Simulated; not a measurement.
# AlCu3 (Pm-3m): elastic constants with PBEsol

Aim: the elastic constants of AlCu3 with PBEsol.

All numbers are computed with an electronic-structure code; they aren't measurements. Logs are shortened: lines on timing, memory, paths and dates and some standing lists are left out, and cuts for length are marked.

## 1. The structure

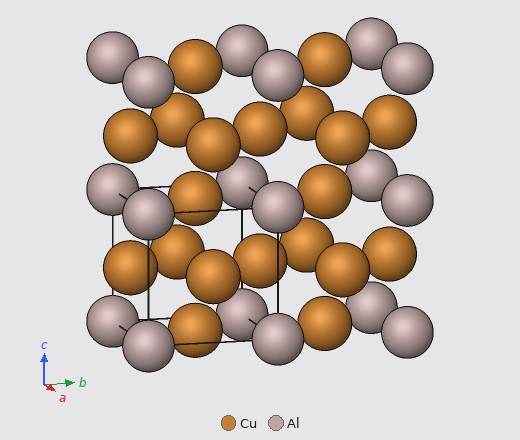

The structure, seen slightly off an axis (copper orange, aluminium light grey).

The cell comes from a database or a generator and needn't be the stable form of this composition.

## 2. Elastic constants, PBEsol

The input, input.yaml:

```yaml
crystal:
  lattice:
    - [3.63737667, 0.0, 0.0]
    - [0.0, 3.63737667, 0.0]
    - [0.0, 0.0, 3.63737667]
  atoms:
    - { symbol: Cu, position: [0.0, 0.5, 0.5] }
    - { symbol: Cu, position: [0.5, 0.0, 0.5] }
    - { symbol: Cu, position: [0.5, 0.5, 0.0] }
    - { symbol: Al, position: [0.0, 0.0, 0.0] }
hamiltonian:
  xc: pbesol
  pseudopotentials: { kind: paw }
kpoints:
  mp_grid: { grid: [6, 6, 6] }
scf:
  occupations: { method: fermi_dirac, width: 0.05 }
output:
  forces: true
  stress: true
elastic:
  mode: relaxed_ion
  stencil: two_point
```

Potentials or basis: built-in PAW.

Run with:

```sh
dft run input.yaml --threads 2 --pin off --max-ram 5632MiB --backend cpu --events-out ev --progress --plain --runs-dir out
```

Standard output:

```text
Warning: RAYON_NUM_THREADS=2 ignored (pool sized by the plan → 2); use --threads N
Engine: dft, aarch64-unknown-linux-gnu
Pseudopotentials: kind: paw
Pseudopotential: Cu, paw, valence charge 19, recommended cutoff 420 eV (normal), Cu.paw
Pseudopotential: Al, paw, valence charge 3, recommended cutoff 420 eV (normal), Al.paw
Functional definition: PBEsol
  exchange = pbesol_x
  correlation = pbesol_c
Crystal: 4 atoms, lattice volume = 48.124 Å³
Basis set: ecut = 420 eV, 925 PW (Γ), exchange–correlation on 50×50×50 points (8 copies of the dense FFT grid, shifted against one another)
Bands: 36, of which v1, the nominal top of the filled ones, is band 30 counted from 1 (29 counted from 0)
Symmetry: 48 space group operations
Space group: Pm-3m (ITA 221), of the structure as read, at distance tolerance 3.6e-5 Å
k-points: 20 of 216
Non-local potential: Cu, projectors of the file, l = 0: 3, l = 1: 2, l = 2: 3, l = 3: 1
Non-local potential: Al, projectors of the file, l = 0: 2, l = 1: 2, l = 2: 1
PAW form: soft (Blöchl's): semilocal exchange-correlation on the pseudo side does not see the compensation charge
PAW frozen core: Cu, regenerated for the run's functional, and the local potential with it (the file was generated under x = pbe(κ = 0.804, μ = 0.2195149727645171), c = pbe(β = 0.06672455060314922))
PAW frozen core: Al, regenerated for the run's functional, and the local potential with it (the file was generated under x = pbe(κ = 0.804, μ = 0.2195149727645171), c = pbe(β = 0.06672455060314922))
PAW one-centre angular grid: Cu, 590 points (default); XC on 64 Gauss nodes
PAW one-centre angular grid: Al, 110 points (default); XC on 64 Gauss nodes
Initial density: superposition of atomic densities (neutral atoms: chi_scale 0, normalization atom), corrected by the library's trained network
Initial wavefunctions: pseudopotential atomic-orbital guess
Functional: x = pbesol(κ = 0.804, μ = 0.12345679012345678), c = pbesol(β = 0.046)
SCF iter   1: F=—  HF=-20291.676227 eV  |F-HF|=—  |Δ(HF+E_count)|=         —  Δρ=1.28e-2  dr2=3.78e-2  ethr=1.77e-3  ⟨swp⟩=5.8  Hψ=2620  notcnv=0  defer=7
preconditioner: auto → Resta (q_TF=auto, 2.830 Å⁻¹)  ε∞=14.2  [insulator: Δε(μ)=0.525 eV  Ē_g=8.856 eV  σ=0.050 eV  W_gap=0.76  n_scr=18 (ndim 8)  ℏωp=32.1 eV  f_vac=0.000  D(μ)=0.85/eV (n_scr^D=6)  ε∞_Penn≈14.2]
SCF iter   2: F=—  HF=-20291.666842 eV  |F-HF|=—  |Δ(HF+E_count)|=   9.39e-3  Δρ=8.89e-4  dr2=4.71e-4  ethr=6.31e-5  ⟨swp⟩=2.0  Hψ=1310  notcnv=0  defer=23
SCF iter   3: F=—  HF=-20291.666409 eV  |F-HF|=—  |Δ(HF+E_count)|=   4.33e-4  Δρ=1.22e-3  dr2=4.15e-4  ethr=7.84e-7  ⟨swp⟩=2.0  Hψ=1240  notcnv=0  defer=23
SCF iter   4: F=—  HF=-20291.666241 eV  |F-HF|=—  |Δ(HF+E_count)|=   1.68e-4  Δρ=1.95e-4  dr2=2.90e-5  ethr=6.92e-7  ⟨swp⟩=2.4  Hψ=955  notcnv=0  defer=23
SCF iter   5: F=—  HF=-20291.666219 eV  |F-HF|=—  |Δ(HF+E_count)|=   2.26e-5  Δρ=7.13e-5  dr2=4.95e-6  ethr=4.84e-8  ⟨swp⟩=2.0  Hψ=1045  notcnv=0  defer=23
SCF iter   6: F=—  HF=-20291.666213 eV  |F-HF|=—  |Δ(HF+E_count)|=   5.92e-6  Δρ=1.34e-5  dr2=1.08e-7  ethr=8.25e-9  ⟨swp⟩=2.0  Hψ=988  notcnv=0  defer=23
SCF iter   7: F=—  HF=-20291.666213 eV  |F-HF|=—  |Δ(HF+E_count)|=   2.95e-8  Δρ=3.33e-6  dr2=4.05e-9  ethr=1.80e-10  ⟨swp⟩=2.0  Hψ=1252  notcnv=0  defer=23
SCF iter   8: F=—  HF=-20291.666213 eV  |F-HF|=—  |Δ(HF+E_count)|=   1.61e-9  Δρ=8.74e-7  dr2=2.78e-10  ethr=6.75e-12  ⟨swp⟩=2.1  Hψ=883  notcnv=0  defer=23
SCF iter   9: F=—  HF=-20291.666213 eV  |F-HF|=—  |Δ(HF+E_count)|=  6.55e-11  Δρ=7.36e-8  dr2=1.33e-12  ethr=4.64e-13 (applied; sched 1.00e-12)  ⟨swp⟩=2.4  Hψ=1065  notcnv=0  defer=23
SCF iter  10: F=-20291.666213 eV  HF=-20291.666213 eV  |F-HF|=1.46e-11  |Δ(HF+E_count)|=    0.00e0  Δρ=1.15e-8  dr2=4.28e-14  ethr=1.00e-12  ⟨swp⟩=7.7  Hψ=2987  notcnv=0
SCF 1 converged in 10 iterations: F = -20291.666213 eV  dr2 = 4.28e-14
Crystal: 4 atoms, lattice volume = 48.028 Å³
Symmetry: 16 space group operations
k-points: 40 of 216
Initial density: handed on by an earlier stage of this run
Initial wavefunctions: those handed on with the density
iter 1 solved again at ethr=4.74e-7 eV; its pass at ethr=3.10e-3 eV (dr2=2.85e-4 eV) is discarded
SCF iter   1: F=—  HF=-20291.666613 eV  |F-HF|=—  |Δ(HF+E_count)|=         —  Δρ=8.75e-4  dr2=2.65e-4  ethr=4.74e-7  ⟨swp⟩=2.3  Hψ=6087  notcnv=0  defer=34
[... 41 lines left out ...]
SCF iter   1: F=—  HF=-20291.666184 eV  |F-HF|=—  |Δ(HF+E_count)|=         —  Δρ=5.14e-6  dr2=7.63e-9  ethr=1.11e-11  ⟨swp⟩=2.3  Hψ=7562  notcnv=0  defer=33
preconditioner: auto → Resta (q_TF=auto, 2.830 Å⁻¹)  ε∞=14.0  [insulator: Δε(μ)=0.513 eV  Ē_g=8.903 eV  σ=0.050 eV  W_gap=0.72  n_scr=18 (ndim 8)  ℏωp=32.1 eV  f_vac=0.000  D(μ)=0.85/eV (n_scr^D=6)  ε∞_Penn≈14.0]
SCF iter   2: F=—  HF=-20291.666164 eV  |F-HF|=—  |Δ(HF+E_count)|=   2.03e-5  Δρ=2.62e-6  dr2=1.99e-9  ethr=1.11e-11  ⟨swp⟩=3.0  Hψ=3914  notcnv=0  defer=33
SCF iter   3: F=—  HF=-20291.666164 eV  |F-HF|=—  |Δ(HF+E_count)|=  2.07e-10  Δρ=1.11e-6  dr2=3.40e-10  ethr=3.32e-12  ⟨swp⟩=2.3  Hψ=2470  notcnv=0  defer=33
SCF iter   4: F=—  HF=-20291.666164 eV  |F-HF|=—  |Δ(HF+E_count)|=  8.37e-11  Δρ=2.69e-7  dr2=2.70e-11  ethr=5.66e-13 (applied; sched 1.00e-12)  ⟨swp⟩=2.2  Hψ=2764  notcnv=0  defer=55
SCF iter   5: F=—  HF=-20291.666164 eV  |F-HF|=—  |Δ(HF+E_count)|=    0.00e0  Δρ=1.24e-7  dr2=4.40e-12  ethr=4.50e-14 (applied; sched 1.00e-12)  ⟨swp⟩=2.1  Hψ=2753  notcnv=0  defer=62
SCF iter   6: F=—  HF=-20291.666164 eV  |F-HF|=—  |Δ(HF+E_count)|=    0.00e0  Δρ=8.26e-8  dr2=2.43e-12  ethr=7.34e-15 (applied; sched 1.00e-12)  ⟨swp⟩=2.0  Hψ=2682  notcnv=0  defer=63
SCF iter   7: F=—  HF=-20291.666164 eV  |F-HF|=—  |Δ(HF+E_count)|=    0.00e0  Δρ=2.03e-8  dr2=1.91e-13  ethr=4.05e-15 (applied; sched 1.00e-12)  ⟨swp⟩=2.0  Hψ=2645  notcnv=0  defer=63
SCF iter   8: F=-20291.666164 eV  HF=-20291.666164 eV  |F-HF|=3.64e-12  |Δ(HF+E_count)|=  7.28e-12  Δρ=8.03e-9  dr2=4.31e-14  ethr=1.00e-12  ⟨swp⟩=4.0  Hψ=5943  notcnv=0
SCF 5 converged in 8 iterations: F = -20291.666164 eV  dr2 = 4.31e-14
SCF converged after 10 iterations
Free energy (F): -20291.666213 eV
Harris-Foulkes:  -20291.666213 eV  (|F-HF|=1.46e-11)
Internal energy: -20291.659533 eV  (E = F + TS)
E sigma→0 (E₀):  -20291.662873 eV
Entropy (-TS):   -0.006679 eV (-1.670 meV/atom)
Fermi energy:    15.455569 eV
--- Per-component energies (eV) ---
  E_band       = -1156.685184
  E_kinetic    = 926.212198
  E_local      = -13930.564511  (includes V_loc(G=0)·N_el)
  E_nonlocal   = 1179.959336
  E_hartree    = 6195.490904
  E_xc         = -309.023997
  E_vxc        = -378.695502  (∫ρ·V_xc dr)
  E_paw        = -5329.708494  (= ΣΔE_a)
  E_vpaw       = -1344.579238  (= ΣTr[D̂ρ^β])
  E_aug_tail   = 0.000745  (compensation charges beyond the density's cutoff)
  E_ewald      = -9024.663461
  E_core_change = 0.637746  (= ΣΔE_core)
  E_smearing   = -0.006679  (= −TS)
  E_closure    = 0.000000  (closes the sum)
  Σ components = -20291.666213   (vs F -20291.666213, Δ=0.00e0)
--- Forces (eV/Å), atoms counted from 1 ---
  atom   1  Cu     0.00000000     0.00000000     0.00000000
  atom   2  Cu     0.00000000    -0.00000000     0.00000000
  atom   3  Cu     0.00000000     0.00000000     0.00000000
  atom   4  Al    -0.00000000     0.00000000     0.00000000
  max |Σ_I F_I| component: 2.37e-28 eV/Å
--- Stress (GPa, compression-positive) ---
       -0.714246       0.000000      -0.000000
       -0.000000      -0.714246       0.000000
        0.000000       0.000000      -0.714246
  P = ⅓ Tr σ = -0.7142 GPa (-7.142 kbar)
--- Band table (eV; the first three rows and the last of 20) ---
  k-point 0: bands = ["-97.5048", "-97.4921", "-97.4921", "-55.0693", "-55.0693", "-55.0693", "-55.0514", "-55.0514", "-55.0514", "-54.9248", "-54.9248", "-54.9248", "4.5842", "9.9134", "10.4833", "10.4833", "10.7651", "10.7651", "10.7651", "12.1809", "12.1809", "12.1809", "12.8383", "12.8383", "13.0634", "13.3082", "13.3082", "13.3082", "14.9884", "14.9884", "14.9884", "19.6970", "19.6970", "20.4162", "25.7969", "25.7969"]
  k-point 1: bands = ["-97.5041", "-97.4929", "-97.4922", "-55.0676", "-55.0676", "-55.0674", "-55.0521", "-55.0521", "-55.0516", "-54.9269", "-54.9257", "-54.9257", "4.9063", "9.9571", "10.3429", "10.6530", "10.8099", "10.8099", "10.8271", "12.0851", "12.0851", "12.1175", "12.7052", "12.8388", "12.9499", "12.9499", "12.9734", "13.3084", "13.6576", "15.7090", "15.7090", "19.7597", "20.2349", "22.0673", "24.0909", "24.0909"]
  k-point 2: bands = ["-97.5021", "-97.4948", "-97.4922", "-55.0637", "-55.0637", "-55.0634", "-55.0540", "-55.0540", "-55.0518", "-54.9314", "-54.9277", "-54.9277", "5.8460", "9.0878", "10.4412", "10.9193", "10.9193", "10.9747", "11.0710", "11.8813", "11.8813", "11.9669", "12.1974", "12.5220", "12.5220", "12.6106", "12.6826", "12.8773", "13.3088", "17.2115", "17.2115", "19.9406", "20.6750", "21.4619", "21.4619", "22.9994"]
  k-point 19: bands = ["-97.4964", "-97.4964", "-97.4964", "-55.0853", "-55.0853", "-55.0853", "-55.0278", "-55.0278", "-55.0278", "-54.9907", "-54.9052", "-54.9052", "8.8518", "10.1867", "10.1867", "10.1867", "11.6877", "11.6877", "11.6877", "12.2917", "12.2917", "12.2917", "12.3256", "12.3256", "12.3256", "12.3948", "12.3948", "13.1334", "13.1334", "13.1334", "13.8242", "16.6711", "17.0789", "17.0789", "17.0789", "31.8662"]
--- Elastic constants: 2 strain directions × 2 members + reference (group order 48) ---
  dense FFT box of the reference and of every strained cell: 25×25×25
  strains applied: 11, 23; error gains: componentwise 1.00 (the most a stress slope's error grows in a printed constant), spectral 1.73 (1 for all six strains in a standard setting)
  C = ∂σ_k/∂η_j (tension-positive GPa; Voigt order 11 22 33 23 13 12):
       186.319    132.020    132.020     -0.000     -0.000     -0.000
       132.020    186.319    132.020     -0.000     -0.000     -0.000
       132.020    132.020    186.319     -0.000     -0.000     -0.000
        -0.000     -0.000     -0.000    104.580      0.000      0.000
        -0.000     -0.000      0.000      0.000    104.580      0.000
         0.000     -0.000     -0.000      0.000      0.000    104.580
  reference stress σ⁰ (GPa):      0.714      0.714      0.714     -0.000      0.000      0.000
  C* (energy form; C + prestress term) asymmetry max|C*_kj − C*_jk| = 5.684e-14 GPa — a small one proves nothing (zero by symmetry where the batch's group is 432, −43m or m−3m); a large one is finite-difference/SCF noise where every solve meets its electron count
  moduli (Voigt/Reuss/Hill, GPa): K = 150.12/150.12/150.12   G = 73.61/48.85/61.23   E = 161.70   ν = 0.320
  mechanically stable: yes (min eigenvalue of sym C = 54.30 GPa)
  strain η (Voigt 11):  stress-route row diagonal C_11 = 186.32 GPa, energy-path curvature d²(F+E_count+ΔE)/dδ²/Ω₀ = 186.44 GPa
         δ    σ_11 (GPa)             F (eV)   n_scf  n_hpsi   n_pw
    -2.000e-3       0.3383      -20291.6665367      10   29267    968   relax 0 steps, max|allowed force component| 1.60e-29 eV/Å
     2.000e-3       1.0835      -20291.6656980       9   24423    968   relax 0 steps, max|allowed force component| 1.91e-29 eV/Å
  strain η (Voigt 23):  stress-route row diagonal C_44 = 104.58 GPa, energy-path curvature d²(F+E_count+ΔE)/dδ²/Ω₀ = 103.85 GPa
         δ    σ_23 (GPa)             F (eV)   n_scf  n_hpsi   n_pw
    -2.000e-3      -0.2092      -20291.6661635       9   35136    968   relax 0 steps, max|allowed force component| 9.47e-30 eV/Å
     2.000e-3       0.2092      -20291.6661635       8   31619    968   relax 0 steps, max|allowed force component| 9.66e-30 eV/Å
```

It took 10 s on 2 threads of Arm Neoverse V2, shared host; peak memory 0.38 GiB.

Results:

* Free energy: -20291.6662 eV
* Pressure: -0.7 GPa
* Band gap on the k mesh: none (metal or under the smearing width)
* Elastic constants C11, C12, C44: 186, 132, 105 GPa
* Voigt bulk modulus: 150 GPa

Elastic tensor in Voigt notation (GPa, in the Cartesian axes of the cell as first typed):
```
186 132 132   0   0   0
132 186 132   0   0   0
132 132 186   0   0   0
  0   0   0 105   0   0
  0   0   0   0 105   0
  0   0   0   0   0 105
```

Caveat: elastic constants of metals need much finer meshes, so these are rough; the PAW data sets come from PBE, with cores solved anew for the run's functional, which leaves a small shift of forces and pressure.
